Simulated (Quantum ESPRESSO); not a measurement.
## TaN: 7 runs along one coordinate

System: TaN (P-6m2, 2 atoms in the cell).
Method: Kohn-Sham DFT of a periodic cell, r2SCAN, SG15 PBE 1.2, no spin polarisation (Quantum ESPRESSO 7.5).

The 7 runs differ only in the geometry, by an even scaling of the cell at fixed fractional positions. The structure derives from an entry of the Crystallography Open Database.

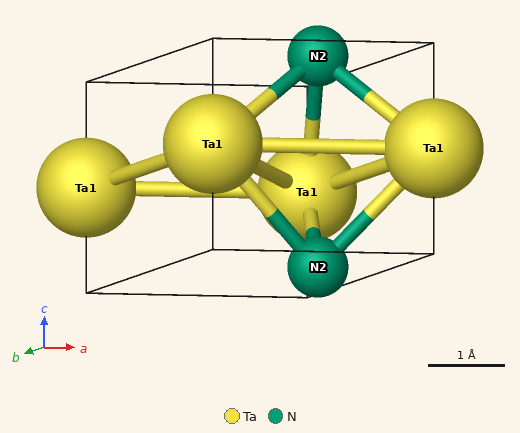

Figure 1. The structure of run 4 (ball-and-stick view of the cell of the calculation, seen at an oblique angle; atoms are numbered from 1 in the order of the input). An atom can appear more than once, as a periodic image.

### Input of run 4
```
&CONTROL
  calculation = 'scf'
  prefix = 'pwscf'
  outdir = './tmp'
  pseudo_dir = './pseudo'
  tstress = .true.
  disk_io = 'nowf'
/
&SYSTEM
  ibrav = 0
  nat = 2
  ntyp = 2
  ecutwfc = 88
  nbnd = 24
  input_dft = 'r2scan'
  occupations = 'smearing'
  smearing = 'fd'
  degauss = 0.00367493
  nosym = .true.
  nr1 = 36
  nr2 = 36
  nr3 = 36
/
&ELECTRONS
  conv_thr = 1d-08
  electron_maxstep = 120
  mixing_beta = 0.5
/
ATOMIC_SPECIES
Ta   180.9479 Ta_ONCV_PBE-1.2.upf
N     14.0070 N_ONCV_PBE-1.2.upf
CELL_PARAMETERS angstrom
   2.9380000000    0.0000000000    0.0000000000
  -1.4690000000    2.5443826363    0.0000000000
   0.0000000000    0.0000000000    2.8830000000
ATOMIC_POSITIONS crystal
Ta     0.0000000000    0.0000000000    0.5000000000
N      0.6666666667    0.3333333333    0.0000000000
K_POINTS automatic
6 6 6 0 0 0
```

Command:
```bash
OMP_NUM_THREADS=1 mpirun -n 2 pw.x -nk 2 -in pw.in > pw.out
```

Run 2 differs from it as follows:
```diff
-   2.9380000000    0.0000000000    0.0000000000
-  -1.4690000000    2.5443826363    0.0000000000
-   0.0000000000    0.0000000000    2.8830000000
+   2.8982924298    0.0000000000    0.0000000000
+  -1.4491462149    2.5099948717    0.0000000000
+   0.0000000000    0.0000000000    2.8440357641
```

### Results, with one run withheld

```csv
run,volume per atom (Å³),"free energy per atom, from the lowest run given (meV)",pressure (GPa)
1,10.129,8.86,11.67
2,10.345,?,?
3,10.560,0.00,−4.53
4,10.776,10.75,−11.36
5,10.991,30.21,−17.50
6,11.207,57.46,−22.97
7,11.422,91.67,−27.87
```

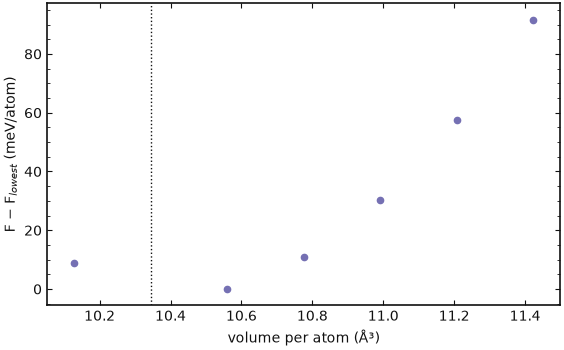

Figure 2. Free energy per atom of the runs given; the dotted line marks run 2.

What should run 2 give?

A cubic polynomial in V^(−2/3) (the Birch–Murnaghan form), fitted to the 6 runs given, misses them by at most 0.04 meV per atom. With x = V^(−2/3) − 0.20425 Å⁻², it reads F = 15.121 − 6476.3 x + 6.1556e+05 x² + 5.1887e+05 x³ (meV per atom). At run 2 it gives −1.01 meV per atom, and the run itself gives −1.01. The slope of the fit gives a pressure −dF/dV of 3.13 GPa there, and the run prints 3.12 GPa. The fit has its minimum at 10.430 Å³ per atom, where V d²F/dV² gives 374 GPa. Cell shape and fractional positions are held, so this is the stiffness under even scaling; the relaxed bulk modulus wasn't computed.

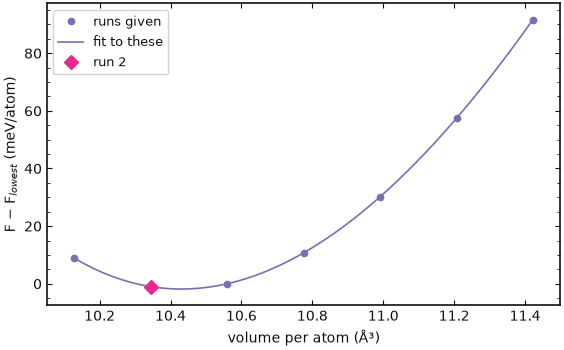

Figure 3. The fit and the withheld run.

### Some lines of the output (run 2)
```
[...]
     total energy              =    -515.41386780 Ry
     total energy              =    -515.40332073 Ry
     total energy              =    -515.49167208 Ry
     total energy              =    -515.49235005 Ry
     total energy              =    -515.49233126 Ry
     total energy              =    -515.49236079 Ry
     total energy              =    -515.49236113 Ry
     total energy              =    -515.49236120 Ry
     total energy              =    -515.49236121 Ry
     the Fermi energy is    30.5597 ev
!    total energy              =    -515.49236121 Ry
     The total energy is F=E-TS. E is the sum of the following terms:
     Computing stress (Cartesian axis) and pressure
          total   stress  (Ry/bohr**3)                   (kbar)     P=       31.19
```

Notes: Further notes kept with the run: potentials made for another functional. Points of doubt noted for this run: coarse mesh; potentials made for another functional. Spin–orbit coupling is left out, which matters for Ta.

Timing: 7 timed runs behind this (r2SCAN single point; inputs of 2 atoms) took 53 to 59 s of wall time each (median 55 s), on 2 MPI ranks of AMD EPYC 9R45 (Zen 5). The hosts were shared, so the times are rough.
